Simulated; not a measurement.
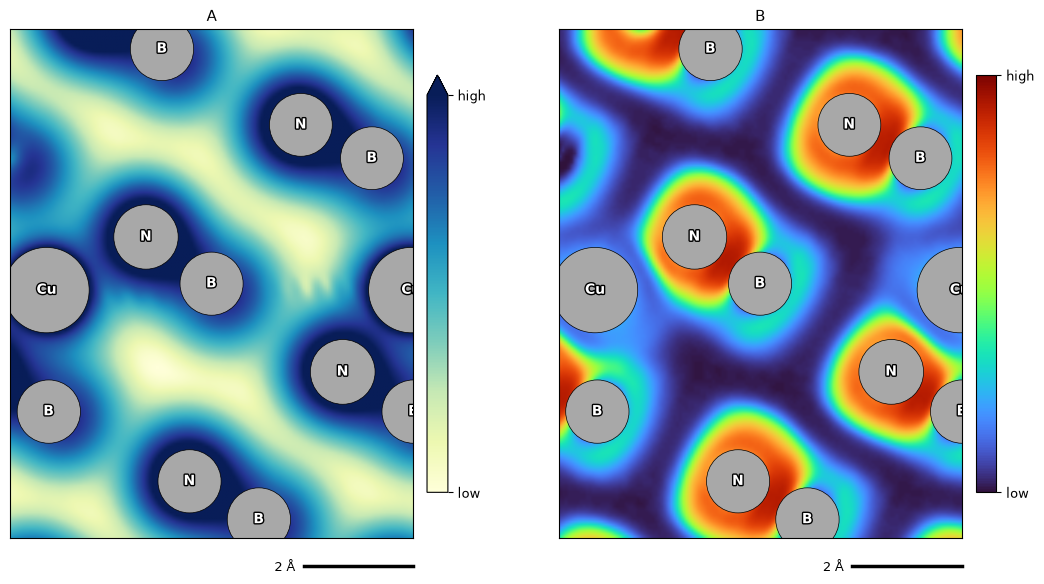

CuB16N16 (cell charge +1, with a compensating background) (cell with a defect): 2 fields on the (11̄0) plane of the calculation cell, with unlabelled colour scales. Grey discs cover the atomic cores.

The program warned that a starting moment wasn't kept; spin-polarised, but the moments vanished.

All numbers below come from an electronic-structure code, DFT PBE+D3(BJ), scalar-relativistic, plane waves, PAW.

Which field does each panel show? The fields are: electron localisation function and valence pseudo-density.

Panel A: valence pseudo-density. Panel B: electron localisation function. From the grid: B–N (1.45 Å): ρ is about 1.8 e/Å³ halfway; the ELF peaks at about 0.95 between the atoms: a shared but strongly polarised pair. Cu–N (1.95 Å): ρ is about 0.69 e/Å³ halfway; the ELF peaks at about 0.75 in the valence shell of N, 0.6 Å from its nucleus, and is about 0.25 at the midpoint.

The PBE+D3(BJ) relaxation behind this (33 atoms in its input) took 3 min on 4 threads of Arm Neoverse V1, with a peak memory of 0.97 GiB. The host was shared with other jobs. The program was a development build.
